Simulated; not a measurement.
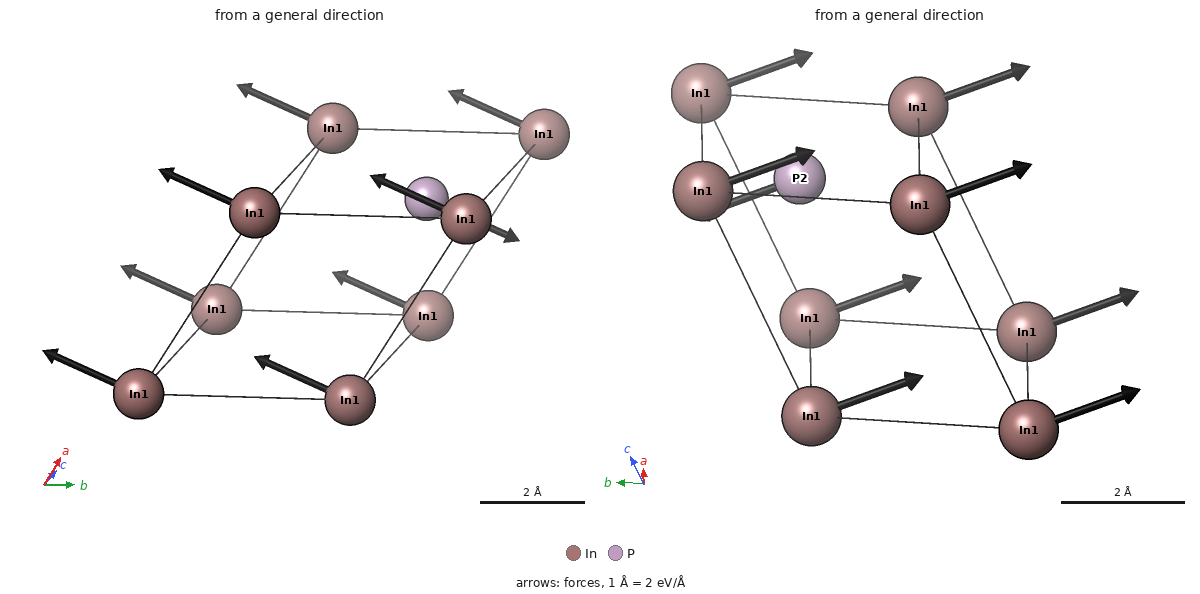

Spheres-only drawing of the structure, looking from two general directions. The parallelepiped is the simulation cell. The arrows are the computed forces on the atoms.

System: InP. Run with an electronic-structure code, DFT r2SCAN, scalar-relativistic, plane waves, PAW and these settings: a 500 eV plane-wave basis, k-grid 8×8×8, Gaussian smearing of 0.05 eV, no spin polarisation.

Q: Has this structure been optimised to equilibrium?

A: No. The atoms still feel forces of up to about 3.2 eV/Å, far above a usual threshold of 0.01 to 0.03 eV/Å.

Q: Find the atom with the largest force.

A: In1 and P2, about 3.2 eV/Å.

The structure was taken from a structure as deposited in the Crystallography Open Database. The cell was then strained or its atoms displaced on purpose. It was run through an electronic-structure code as a DFT input.

Time and hardware: the r2SCAN single point behind this (2 atoms in its input) took 27 s on one thread of Arm Neoverse V1, with a peak memory of 0.57 GiB. The host was shared, so the time is rough. The program was a development build.
